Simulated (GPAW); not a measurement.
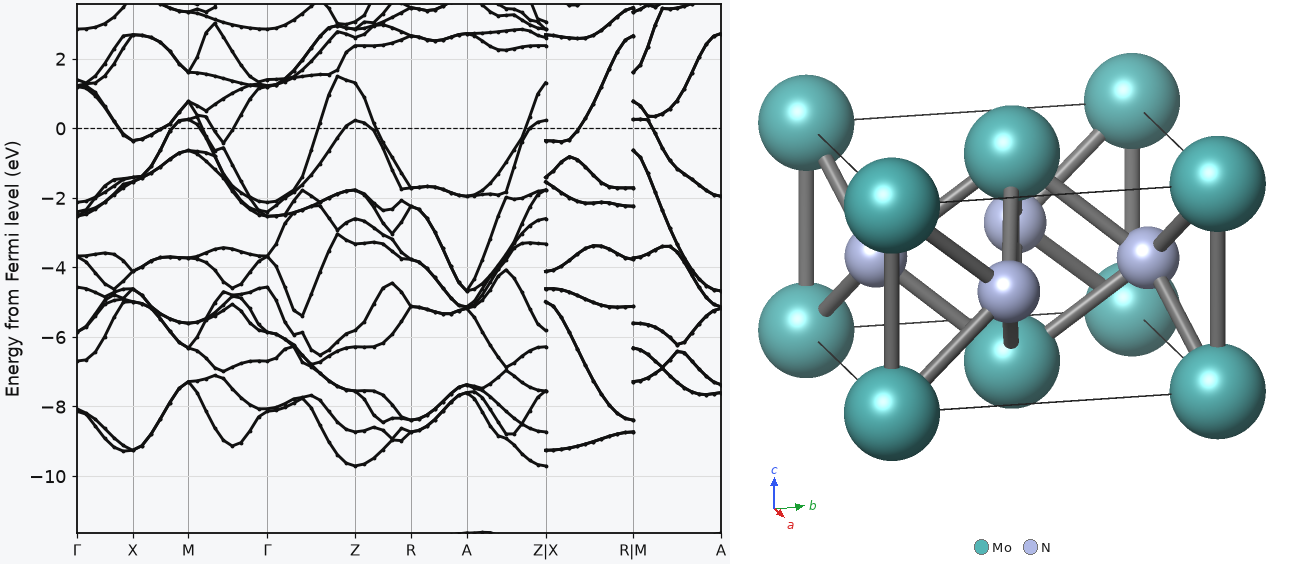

Band structure, beside the structure. Energies are counted from the Fermi level.

Calculation on MoN2, space group P4/mbm, 6 atoms in the cell; a = 4.348 Å, c = 2.767 Å (tetragonal axes).

GPAW; PBEsol, Mo d U = 3 eV, PAW data sets generated in the run's folder for this functional, no spin polarisation, no spin-orbit coupling, 5×5×7 k mesh, 800 eV cutoff, Fermi-Dirac smearing of 0.05 eV.

Question: Does this material conduct, going by its bands?

Answer: A metal: bands cross the Fermi level along this path.

Question: Which levels at Γ lie nearest to the Fermi level?

Answer: At Γ the nearest levels lie 2.13 eV below and 1.20 eV above the Fermi level.

The k mesh is thin for a metal, so its Fermi level is uncertain. The cell is at −11 GPa in this functional. Most measured crystals of this composition in the Crystallography Open Database have another space group (No. 160). Bands are joined in order of energy, so crossings between the computed points show as kinks or gaps.

The PBEsol+U band structure behind this (6 atoms in its input) took 2.8 min of wall time on one thread of Arm Neoverse V2. The host was shared with other jobs, which can slow a run.
